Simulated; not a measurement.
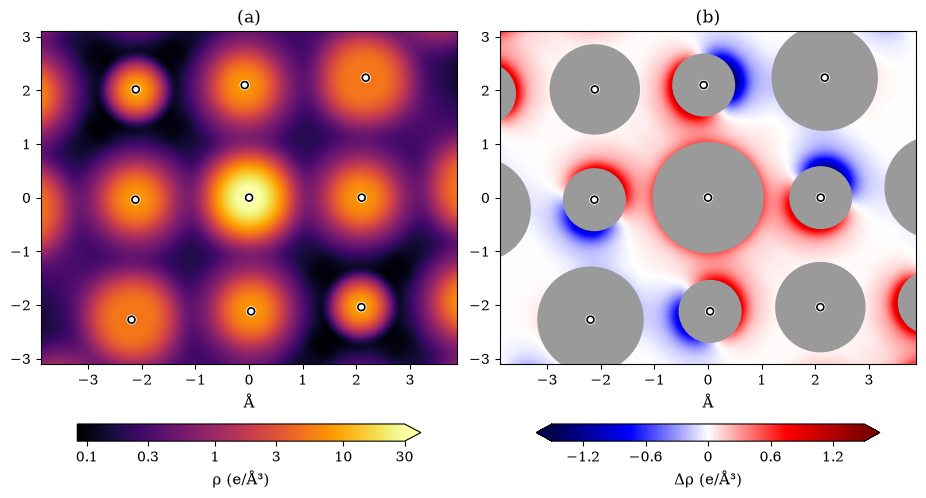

A point defect in LiNbO2, in a 32-site supercell (relaxed): (a) valence pseudo-density and (b) its difference from the perfect crystal, on a plane through the defect site (centre) and two of its neighbours; periodic copies of the defect may show near the edges. Circles mark nuclei; grey discs cover the cores in (b).

Host space group P6_3/mmc; k mesh 3×3×1, Gaussian smearing of 0.05 eV; spin-polarised. Periodic copies of the defect are only 5.8 Å apart, so its states may overlap. The defect started at one place with small seeded moments; other sites and spin states weren't tried.

Level of theory: DFT PBE, scalar-relativistic, plane waves, PAW.

> Which defect is it: interstitial H, an oxygen vacancy or Hf on a lithium site?

Hf on a lithium site: the site holds an atom whose density differs from that of its host twins. Counted by group (filled d shells left out), the cell holds 3 valence electrons more than the perfect one, and no moment. The electron count is odd, yet no moment remains: both spins share partly filled bands (by smearing, or filled at some k-points only), which isn't shown to be the ground state.

Run times: 3.3 min (neutral defect) and 3.3 s (perfect supercell), on 4 threads of Arm Neoverse N1, with other jobs on the host.
